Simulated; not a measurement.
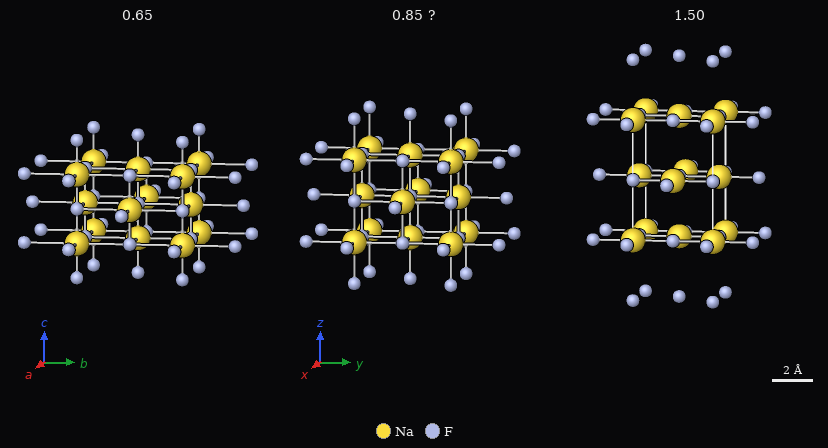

Energy scan for solid NaF (Fm-3m), in which the ratio of the cell's length along z to its lengths across, counted as 1 for the reference, is changed at fixed volume (a tetragonal or Bain path), with the atoms kept at their fractional coordinates. x, y and z are the Cartesian axes of the input. Style: ball-and-stick. Shown: the conventional cell (4 times the calculation's cell), along the a axis, with a slight tilt. Lengths and directions refer to the drawn axes.

Computed with DFT r2SCAN, scalar-relativistic, plane waves, PAW. Set-up: plane-wave cutoff 500 eV; k-point mesh 10 × 10 × 10; occupations gaussian; smearing width 0.05 eV; no spin polarisation. Energies (free energies at the smearing named) are counted from the cell as listed in its source, which wasn't relaxed.

```tsv
axial ratio over its reference value	ΔE (meV/atom)
0.650	885
0.707	476
0.780	198
0.850	?
0.920	16
0.960	4
1.000	0
1.050	5
1.100	17
1.200	58
1.300	118
1.414	208
1.500	290
```

Question: Fill in the missing row.

Answer: A straight line between the two neighbours gives 107 meV/atom. A cubic through the four nearest rows (0.707, 0.780, 0.920, 0.960) gives, with Lagrange weights, (−0.1370)(476) + (0.5986)(198) + (0.9231)(16) + (−0.3847)(4) = 67 meV/atom. The calculation gives 72 meV/atom, so the cubic is 5 meV/atom too low and the straight line 35 meV/atom too high, as the curve bends upwards here.

The whole profile:

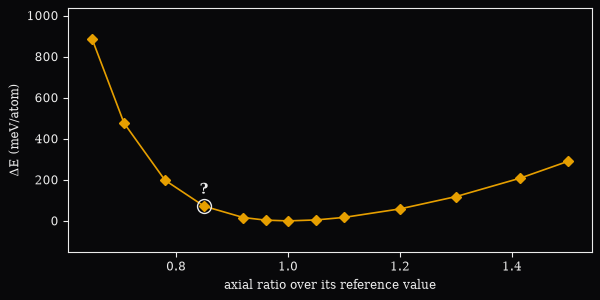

Time and hardware: 13 of the runs behind this (r2SCAN single point; inputs of 2 atoms) took 1.2 to 2.4 s of wall time each (median 2.1 s), on one thread (processor not recorded). The program was a development build.
